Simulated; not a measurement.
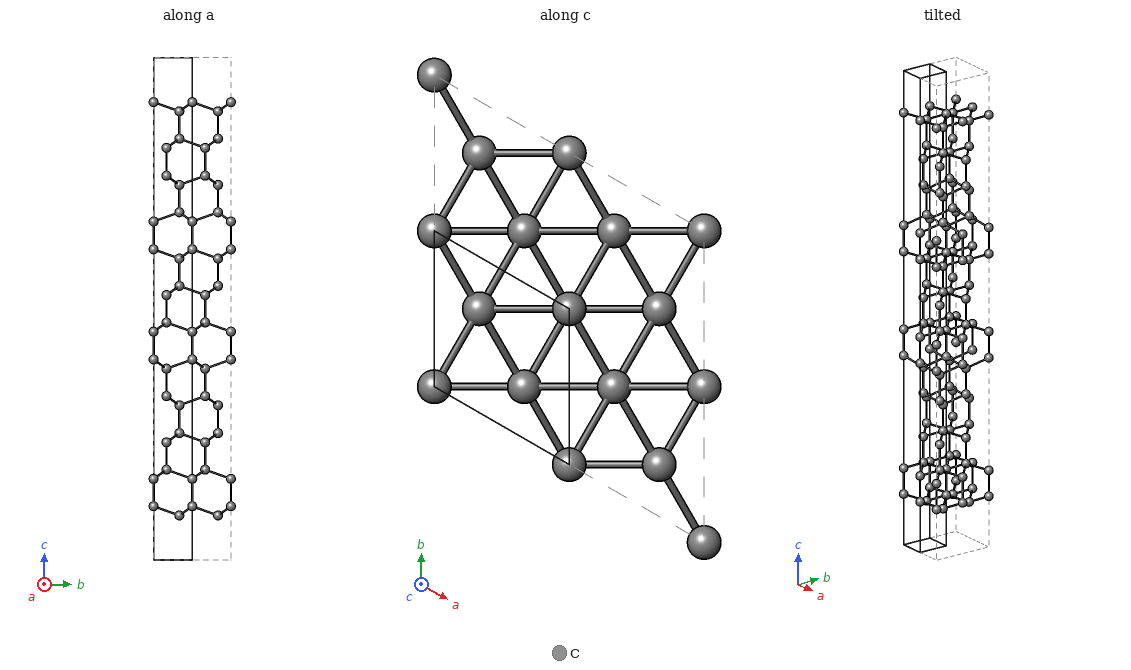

An orthographic ball-and-stick view of the structure, along the a axis, along the c axis and slightly off an axis. The picture spans 2×2×1 cells, one conventional unit cell being drawn with solid lines.

The element is carbon. The symmetry is that of P3m1 (No. 156), on a primitive hexagonal lattice. The cell holds 24 atoms. With all contacts inside bonding distance counted, the coordination numbers are C 3 to 4 (mean 3.9). The contacts within bonding distance build C layers parallel to (001).

The initial geometry was an entry, possibly a prediction, of the Crystallography Open Database, from which, or from its relaxed cell, a slab was cut. Earlier steps of the study, as a rule a relaxation of our own, may have changed the cell and positions, so they can lie some per cent off the listed ones. It was run through an electronic-structure code as a DFT input.

At this level of theory the run's own cell isn't at rest (forces up to 4.8 eV/Å), so its distances can differ from those at equilibrium, the more so the softer the solid.

The PBEsol single point behind this (24 atoms in its input) took 25 s of wall time on 2 threads of Arm Neoverse V1, with a peak memory of 0.47 GiB. Command: `dft run input.yaml --threads 2 --pin off --max-ram 5120MiB --backend cpu --events-out ev --progress --plain --runs-dir out`. The host was shared, so the time is rough. The program was a development build.
